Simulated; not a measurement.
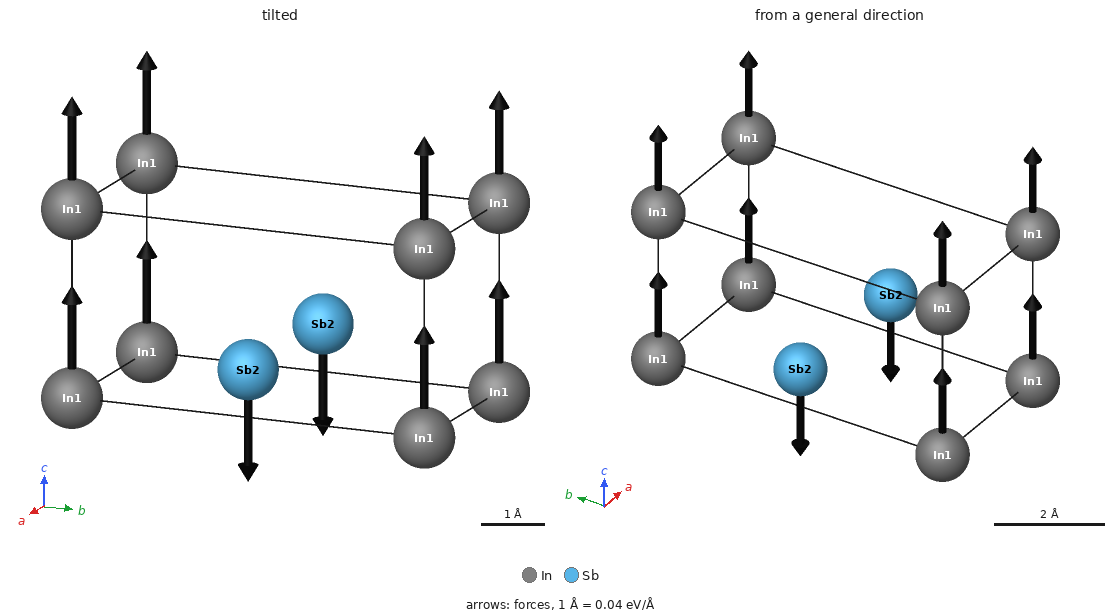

We look at a spheres-only model of the crystal slightly off an axis and from a general direction. The parallelepiped is the simulation cell. The arrows are the computed forces on the atoms.

System: InSb. Theory: DFT LDA, scalar-relativistic, plane waves, PAW. Numerical settings: E_cut = 420 eV, a 16×8×16 grid in reciprocal space, Gaussian smearing of 0.15 eV, no spin polarisation.

Do the forces show a relaxed structure?

No. The atoms still feel forces of up to about 0.056 eV/Å, above a usual threshold of 0.01 to 0.03 eV/Å.

Name the atom under the greatest force.

In1 and Sb2, about 0.056 eV/Å.

The structure comes from a structure listed in the Materials Project. Earlier steps of the study may have refined or changed the cell and positions. It was the input of a calculation with the program.

Timing: the LDA single point behind this (2 atoms in its input) needed 73 s of wall time on one thread (processor not recorded). The program was a development build.
